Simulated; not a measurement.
## Geometry relaxation, with input and output: SnO₂ (part 1 of 3)

SnO₂ (slab, 12 atoms in the cell), computed with DFT PBEsol, scalar-relativistic, plane waves, PAW, no spin polarisation.

The structure derives from a Materials Project entry. The input holds or restrains some coordinates. It belongs to a series of runs on one base structure; here: clean slab, lower half held. Figures and captions count atoms from 1; the log counts them from 0 in places.

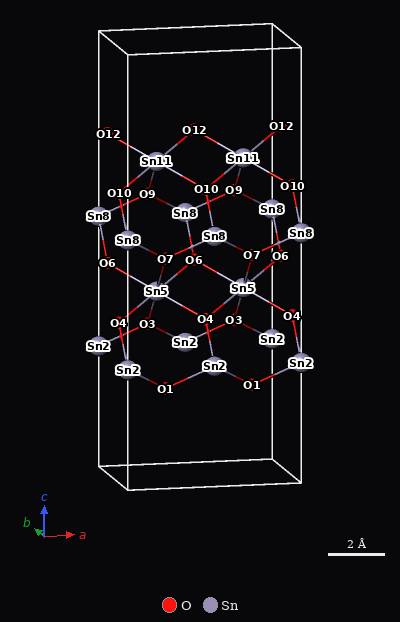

Fig. 1: The structure as given in the input (ball-and-stick view of the 2 × 1 repeat of the cell, with the vacuum cut short, seen slightly off an axis; atoms are numbered from 1 in the order of the input). An atom can appear more than once, as a periodic image. Near neighbours in the periodic cell (some may lie outside the picture): O has 2 Sn at 2.07 Å; Sn has 5 O at 2.07 Å; O has 3 Sn at 2.07 Å; Sn has 6 O at 2.07 Å.

Results in brief:

```tsv
quantity	value
outcome	converged under the restraints of the input
electrons treated	104
free energy	−28283.4151 eV
vacuum level above the Fermi level, top face	7.31 eV
vacuum level above the Fermi level, bottom face	6.92 eV
Fermi energy	−0.886 eV
gap on the k-point mesh	1.38 eV
final volume	398.37 Å³
vacuum level above the Fermi level (upper face)	7.31 eV
largest force (length of the vector) at the end, held atoms and coordinates included	2.334 eV/Å
hardware	2 threads of Intel Xeon @ 2.50GHz (Skylake/Cascade Lake), 189 GiB of memory available, shared host
wall time	5.7 min (CPU time 9.3 min)
peak memory	0.84 GiB
```

The program warns: the exchange-correlation potential is rough where the density is thin.

Input file:
```yaml
crystal:
  lattice:
    - [3.2119791572, 0.0, 0.0]
    - [0.0, 4.7700658454, 0.0]
    - [0.0, 0.0, 26.0012228805]
  atoms:
    - { symbol: O, position: [0.5, 0.1936529226, 0.3269077012] }
    - { symbol: Sn, position: [0.0, 0.0, 0.3624490355] }
    - { symbol: O, position: [0.5, 0.8063470774, 0.3979903698] }
    - { symbol: O, position: [0.0, 0.3063470774, 0.4186083442] }
    - { symbol: Sn, position: [0.5, 0.5, 0.4541496785] }
    - { symbol: O, position: [0.0, 0.6936529226, 0.4896910128] }
    - { symbol: O, position: [0.5, 0.1936529226, 0.5103089872] }
    - { symbol: Sn, position: [0.0, 0.0, 0.5458503215] }
    - { symbol: O, position: [0.5, 0.8063470774, 0.5813916558] }
    - { symbol: O, position: [0.0, 0.3063470774, 0.6020096302] }
    - { symbol: Sn, position: [0.5, 0.5, 0.6375509645] }
    - { symbol: O, position: [0.0, 0.6936529226, 0.6730922988] }
basis:
  ecutwfc: 420
kpoints:
  mp_grid: { grid: [8, 6, 1] }
hamiltonian:
  xc: pbesol
scf:
  occupations: { method: gaussian, width: 0.05 }
output:
  forces: true
  eigenvalues: true
  write_density: true
  write_potential: true
  elf: true
  volumetric_format: npy
relax:
  adjacent_minimum: "off"
  f_tol: 0.03
  max_steps: 70
  constraints: [{ sites: [0, 1, 2, 3, 4, 5] }]
efield:
  axis: 3
  dipole_correction: true
  ramp_width: 0.04
```

Launched with:
```bash
dft run input.yaml --threads 2 --pin off --max-ram 5120MiB --backend cpu --events-out ev --progress --plain --runs-dir out
```

The program's output:
```
Engine: dft, x86_64-unknown-linux-gnu
Pseudopotentials: kind: paw
Pseudopotential: O, paw, valence charge 6, recommended cutoff 420 eV (normal), O.paw
Pseudopotential: Sn, paw, valence charge 14, recommended cutoff 420 eV (normal), Sn.paw
Functional definition: PBEsol
  exchange = pbesol_x
  correlation = pbesol_c
Crystal: 12 atoms, lattice volume = 398.374 Å³
Basis set: ecut = 420 eV, 7787 PW (Γ), exchange–correlation on 48×64×360 points (8 copies of the dense FFT grid, shifted against one another)
Bands: 64, of which v1, the nominal top of the filled ones, is band 52 counted from 1 (51 counted from 0)
Symmetry: 2 space group operations
k-points: 20 of 48 (time reversal used)
Non-local potential: O, projectors of the file, l = 0: 2, l = 1: 2, l = 2: 1
Non-local potential: Sn, projectors of the file, l = 0: 2, l = 1: 2, l = 2: 2, l = 3: 2
PAW form: soft (Blöchl's): semilocal exchange-correlation on the pseudo side does not see the compensation charge
PAW frozen core: O, regenerated for the run's functional, and the local potential with it (the file was generated under x = pbe(κ = 0.804, μ = 0.2195149727645171), c = pbe(β = 0.06672455060314922))
PAW frozen core: Sn, regenerated for the run's functional, and the local potential with it (the file was generated under x = pbe(κ = 0.804, μ = 0.2195149727645171), c = pbe(β = 0.06672455060314922))
PAW one-centre angular grid: O, 110 points (default); XC on 64 Gauss nodes
PAW one-centre angular grid: Sn, 590 points (default); XC on 64 Gauss nodes
Initial density: superposition of atomic densities (neutral atoms: chi_scale 0, normalization atom), corrected by the library's trained network
Initial wavefunctions: pseudopotential atomic-orbital guess
Functional: x = pbesol(κ = 0.804, μ = 0.12345679012345678), c = pbesol(β = 0.046)
SCF iter   1: F=—  HF=-28283.211848 eV  |F-HF|=—  |Δ(HF+E_count)|=         —  Δρ=9.46e-3  dr2=2.97e-1  ethr=1.77e-3  p=0.000 e·Å  D=1.28e-13 V/Å  ΔV_dip=-0.00 eV  dr2_dipole=2.75e-8  V_vac-E_F(+/−)=6.85/6.85 eV  ⟨swp⟩=8.1  Hψ=5890  notcnv=0  defer=16
efield: sawtooth ramp at fractional position 0.9800 (placed from the atoms, in the widest stretch of the axis that holds none; the zero of the levels goes with the place), width 0.0400; the density the first Hamiltonian is built on has a dipole p = 0.000 e·Å; the dipole correction subtracts the counter field D = 1.28e-13 V/Å, which shifts the + side's vacuum level by -0.00 eV against the − side's; the planar-averaged density in the ramp window peaks in size at 5.2e-6 e/Å³
preconditioner: auto → Resta (q_TF=auto, 2.181 Å⁻¹)  ε∞=2.1  [insulator: Δε(μ)=1.183 eV  Ē_g=18.234 eV  σ=0.050 eV  W_gap=1.00  n_scr=62 (ndim 8)  ℏωp=19.0 eV  f_vac=0.591  D(μ)=0.00/eV (n_scr^D=0)  ε∞_Penn≈2.1  vacuum switching on, ρ_ref=2.4e-2 e/Å³]
SCF iter   2: F=—  HF=-28283.147723 eV  |F-HF|=—  |Δ(HF+E_count)|=   6.41e-2  Δρ=3.72e-3  dr2=4.31e-2  ethr=2.85e-4  p=0.000 e·Å  D=3.89e-5 V/Å  ΔV_dip=-0.00 eV  dr2_dipole=3.12e-8  V_vac-E_F(+/−)=7.03/7.03 eV  ⟨swp⟩=3.0  Hψ=2153  notcnv=0  defer=160
SCF iter   3: F=—  HF=-28283.137866 eV  |F-HF|=—  |Δ(HF+E_count)|=   9.86e-3  Δρ=1.15e-3  dr2=5.34e-3  ethr=4.14e-5  p=0.000 e·Å  D=9.66e-6 V/Å  ΔV_dip=-0.00 eV  dr2_dipole=2.88e-9  V_vac-E_F(+/−)=6.96/6.96 eV  ⟨swp⟩=2.0  Hψ=1724  notcnv=0  defer=160
SCF iter   4: F=—  HF=-28283.137369 eV  |F-HF|=—  |Δ(HF+E_count)|=   4.97e-4  Δρ=5.47e-4  dr2=1.10e-3  ethr=5.13e-6  p=-0.000 e·Å  D=-2.15e-6 V/Å  ΔV_dip=0.00 eV  dr2_dipole=1.86e-10  V_vac-E_F(+/−)=6.96/6.96 eV  ⟨swp⟩=2.4  Hψ=1903  notcnv=0  defer=160
SCF iter   5: F=—  HF=-28283.137385 eV  |F-HF|=—  |Δ(HF+E_count)|=   1.59e-5  Δρ=1.96e-4  dr2=1.15e-4  ethr=1.06e-6  p=-0.000 e·Å  D=-7.44e-7 V/Å  ΔV_dip=0.00 eV  dr2_dipole=1.31e-11  V_vac-E_F(+/−)=6.95/6.95 eV  ⟨swp⟩=2.9  Hψ=2061  notcnv=0  defer=160
SCF iter   6: F=—  HF=-28283.137447 eV  |F-HF|=—  |Δ(HF+E_count)|=   6.13e-5  Δρ=1.13e-4  dr2=4.32e-5  ethr=1.11e-7  p=-0.000 e·Å  D=-1.83e-7 V/Å  ΔV_dip=0.00 eV  dr2_dipole=5.16e-12  V_vac-E_F(+/−)=6.95/6.95 eV  ⟨swp⟩=2.0  Hψ=1650  notcnv=0  defer=160
SCF iter   7: F=-28283.137446 eV  HF=-28283.137446 eV  |F-HF|=2.48e-7  |Δ(HF+E_count)|=   6.12e-7  Δρ=1.72e-5  dr2=1.11e-6  ethr=2.16e-8  p=0.000 e·Å  D=4.11e-7 V/Å  ΔV_dip=-0.00 eV  dr2_dipole=2.59e-12  V_vac-E_F(+/−)=6.95/6.95 eV  ⟨swp⟩=27.2  Hψ=15678  notcnv=0
SCF 1 converged in 7 iterations: F = -28283.137446 eV  dr2 = 1.11e-6
  greatest PAW one-centre occupation: 0.996 electrons in one spin orbital (limit 2), on the Sn atom at site 7 (counted from 0), in its partial waves of l = 2
relax step   1: F+E_penalty+E_count = -28283.13744572 eV  Δ(F+E_penalty+E_count) = +0.000e0 eV  max|allowed force component| = 2.299e0 eV/Å  Δτ_max = 0.0000 Å  (7 SCF iters, dr2 threshold 2.25e-5 eV, accepted)
Initial density: handed on by an earlier stage of this run
Initial wavefunctions: those handed on with the density
iter 1 solved again at ethr=2.10e-4 eV; its pass at ethr=3.10e-3 eV (dr2=2.18e-1 eV) is discarded
SCF iter   1: F=—  HF=-28283.441047 eV  |F-HF|=—  |Δ(HF+E_count)|=         —  Δρ=8.81e-3  dr2=2.20e-1  ethr=2.10e-4  p=0.000 e·Å  D=6.84e-7 V/Å  ΔV_dip=-0.00 eV  dr2_dipole=6.99e-3  V_vac-E_F(+/−)=6.95/6.95 eV  ⟨swp⟩=1.5  Hψ=4477  notcnv=0  defer=129
efield: sawtooth ramp at fractional position 0.9800 (handed on by an earlier solve), width 0.0400; the density the first Hamiltonian is built on has a dipole p = 0.000 e·Å; the dipole correction subtracts the counter field D = 6.84e-7 V/Å, which shifts the + side's vacuum level by -0.00 eV against the − side's; the planar-averaged density in the ramp window peaks in size at 5.0e-6 e/Å³
preconditioner: auto → Resta (q_TF=auto, 2.181 Å⁻¹)  ε∞=2.1  [insulator: Δε(μ)=1.329 eV  Ē_g=18.302 eV  σ=0.050 eV  W_gap=1.00  n_scr=62 (ndim 8)  ℏωp=19.0 eV  f_vac=0.592  D(μ)=0.00/eV (n_scr^D=0)  ε∞_Penn≈2.1  vacuum switching on, ρ_ref=2.4e-2 e/Å³]
SCF iter   2: F=—  HF=-28283.383890 eV  |F-HF|=—  |Δ(HF+E_count)|=   5.72e-2  Δρ=4.62e-3  dr2=5.22e-2  ethr=2.10e-4  p=-0.048 e·Å  D=-2.19e-2 V/Å  ΔV_dip=0.57 eV  dr2_dipole=9.37e-4  V_vac-E_F(+/−)=7.36/6.79 eV  ⟨swp⟩=2.3  Hψ=1731  notcnv=0  defer=129
SCF iter   3: F=—  HF=-28283.376829 eV  |F-HF|=—  |Δ(HF+E_count)|=   7.06e-3  Δρ=3.01e-3  dr2=3.39e-2  ethr=5.02e-5  p=-0.029 e·Å  D=-1.31e-2 V/Å  ΔV_dip=0.34 eV  dr2_dipole=1.62e-3  V_vac-E_F(+/−)=7.27/6.93 eV  ⟨swp⟩=2.1  Hψ=2091  notcnv=0  defer=144
SCF iter   4: F=—  HF=-28283.370890 eV  |F-HF|=—  |Δ(HF+E_count)|=   5.94e-3  Δρ=7.54e-4  dr2=1.97e-3  ethr=3.26e-5  p=-0.042 e·Å  D=-1.91e-2 V/Å  ΔV_dip=0.50 eV  dr2_dipole=2.74e-5  V_vac-E_F(+/−)=7.39/6.89 eV  ⟨swp⟩=2.0  Hψ=1708  notcnv=0  defer=144
SCF iter   5: F=—  HF=-28283.370659 eV  |F-HF|=—  |Δ(HF+E_count)|=   2.31e-4  Δρ=2.74e-4  dr2=2.11e-4  ethr=1.90e-6  p=-0.041 e·Å  D=-1.85e-2 V/Å  ΔV_dip=0.48 eV  dr2_dipole=4.20e-7  V_vac-E_F(+/−)=7.38/6.90 eV  ⟨swp⟩=2.0  Hψ=1924  notcnv=0  defer=144
SCF iter   6: F=-28283.370672 eV  HF=-28283.370666 eV  |F-HF|=6.18e-6  |Δ(HF+E_count)|=   7.66e-6  Δρ=8.04e-5  dr2=1.63e-5  ethr=9.62e-8  p=-0.041 e·Å  D=-1.86e-2 V/Å  ΔV_dip=0.48 eV  dr2_dipole=5.43e-7  V_vac-E_F(+/−)=7.38/6.90 eV  ⟨swp⟩=27.8  Hψ=16010  notcnv=0
SCF 2 converged in 6 iterations: F = -28283.370672 eV  dr2 = 1.63e-5
  greatest PAW one-centre occupation: 0.997 electrons in one spin orbital (limit 2), on the Sn atom at site 7 (counted from 0), in its partial waves of l = 2
relax step   2: F+E_penalty+E_count = -28283.37067242 eV  Δ(F+E_penalty+E_count) = -2.332e-1 eV  max|allowed force component| = 7.360e-1 eV/Å  Δτ_max = 0.1949 Å  (6 SCF iters, dr2 threshold 1.00e-4 eV, accepted)
SCF iter   1: F=—  HF=-28283.429590 eV  |F-HF|=—  |Δ(HF+E_count)|=         —  Δρ=5.74e-3  dr2=6.04e-2  ethr=8.17e-4  p=-0.041 e·Å  D=-1.86e-2 V/Å  ΔV_dip=0.48 eV  dr2_dipole=1.31e-6  V_vac-E_F(+/−)=7.40/6.92 eV  ⟨swp⟩=4.0  Hψ=2664  notcnv=0  defer=144
efield: sawtooth ramp at fractional position 0.9800 (handed on by an earlier solve), width 0.0400; the density the first Hamiltonian is built on has a dipole p = -0.041 e·Å; the dipole correction subtracts the counter field D = -1.86e-2 V/Å, which shifts the + side's vacuum level by +0.48 eV against the − side's; the planar-averaged density in the ramp window peaks in size at 4.4e-6 e/Å³
preconditioner: auto → Resta (q_TF=auto, 2.181 Å⁻¹)  ε∞=2.1  [insulator: Δε(μ)=1.382 eV  Ē_g=18.319 eV  σ=0.050 eV  W_gap=1.00  n_scr=62 (ndim 8)  ℏωp=19.0 eV  f_vac=0.591  D(μ)=0.00/eV (n_scr^D=0)  ε∞_Penn≈2.1  vacuum switching on, ρ_ref=2.4e-2 e/Å³]
SCF iter   2: F=—  HF=-28283.414065 eV  |F-HF|=—  |Δ(HF+E_count)|=   1.55e-2  Δρ=2.79e-3  dr2=1.40e-2  ethr=5.81e-5  p=-0.041 e·Å  D=-1.85e-2 V/Å  ΔV_dip=0.48 eV  dr2_dipole=2.17e-4  V_vac-E_F(+/−)=7.39/6.91 eV  ⟨swp⟩=2.0  Hψ=1984  notcnv=0  defer=148
SCF iter   3: F=—  HF=-28283.413440 eV  |F-HF|=—  |Δ(HF+E_count)|=   6.25e-4  Δρ=1.80e-3  dr2=1.45e-2  ethr=1.35e-5  p=-0.023 e·Å  D=-1.04e-2 V/Å  ΔV_dip=0.27 eV  dr2_dipole=8.49e-4  V_vac-E_F(+/−)=7.21/6.94 eV  ⟨swp⟩=2.0  Hψ=1758  notcnv=0  defer=148
SCF iter   4: F=—  HF=-28283.410831 eV  |F-HF|=—  |Δ(HF+E_count)|=   2.61e-3  Δρ=3.89e-4  dr2=5.45e-4  ethr=1.35e-5  p=-0.032 e·Å  D=-1.47e-2 V/Å  ΔV_dip=0.38 eV  dr2_dipole=1.49e-5  V_vac-E_F(+/−)=7.30/6.92 eV  ⟨swp⟩=2.0  Hψ=1907  notcnv=0  defer=151
SCF iter   5: F=—  HF=-28283.410787 eV  |F-HF|=—  |Δ(HF+E_count)|=   4.43e-5  Δρ=2.11e-4  dr2=1.67e-4  ethr=5.24e-7  p=-0.031 e·Å  D=-1.42e-2 V/Å  ΔV_dip=0.37 eV  dr2_dipole=4.03e-7  V_vac-E_F(+/−)=7.29/6.92 eV  ⟨swp⟩=2.2  Hψ=1805  notcnv=0  defer=154
SCF iter   6: F=-28283.410761 eV  HF=-28283.410762 eV  |F-HF|=1.01e-6  |Δ(HF+E_count)|=   2.50e-5  Δρ=4.21e-5  dr2=6.04e-6  ethr=3.26e-8  p=-0.031 e·Å  D=-1.42e-2 V/Å  ΔV_dip=0.37 eV  dr2_dipole=1.92e-8  V_vac-E_F(+/−)=7.29/6.92 eV  ⟨swp⟩=25.7  Hψ=15053  notcnv=0
SCF 3 converged in 6 iterations: F = -28283.410761 eV  dr2 = 6.04e-6
  greatest PAW one-centre occupation: 0.996 electrons in one spin orbital (limit 2), on the Sn atom at site 4 (counted from 0), in its partial waves of l = 2
relax step   3: F+E_penalty+E_count = -28283.41076102 eV  Δ(F+E_penalty+E_count) = -4.009e-2 eV  max|allowed force component| = 2.429e-1 eV/Å  Δτ_max = 0.1096 Å  (6 SCF iters, dr2 threshold 3.39e-5 eV, accepted)
```
